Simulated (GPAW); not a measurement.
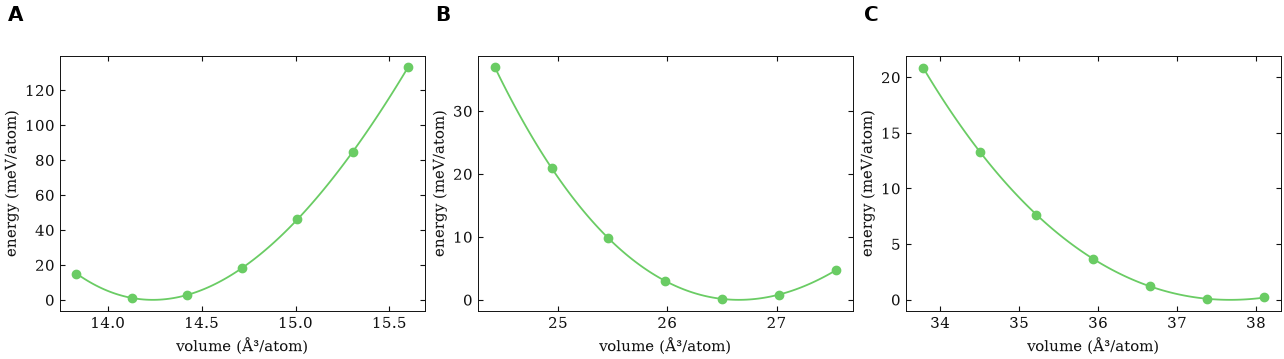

Each panel shows the energy against volume for one of these solids: KBr, Fm-3m (No. 225); Os, Fm-3m (No. 225); Se, Cmcm (No. 63).

Computed with GPAW 26.7.0: PAW DFT in plane waves, on a grid or in atomic orbitals, no spin polarisation; energies at scaled volumes of the given cell, shape and fractions fixed, counted from the fit's minimum, third-order Birch-Murnaghan fit. Level: PBE.

> Which panel belongs to which solid?

A is Os (energy from 1 meV/atom to 133 meV/atom, V0 14.24 Å³/atom, B0 392 GPa); B is Se (energy from 0.15 meV/atom to 36.92 meV/atom, V0 26.65 Å³/atom, B0 54 GPa); C is KBr (energy from 0.10 meV/atom to 20.85 meV/atom, V0 37.67 Å³/atom, B0 13.5 GPa).

For Se, limits of the calculation: shape and atomic fractions are frozen while scaling, which makes layered, chain and framework solids too stiff.

Time and hardware: 3 timed runs behind this (PBE equation of state) took 29 s to 4.4 min of wall time each, on one thread of various AMD EPYC and Arm Neoverse processors. The hosts were shared with other jobs.
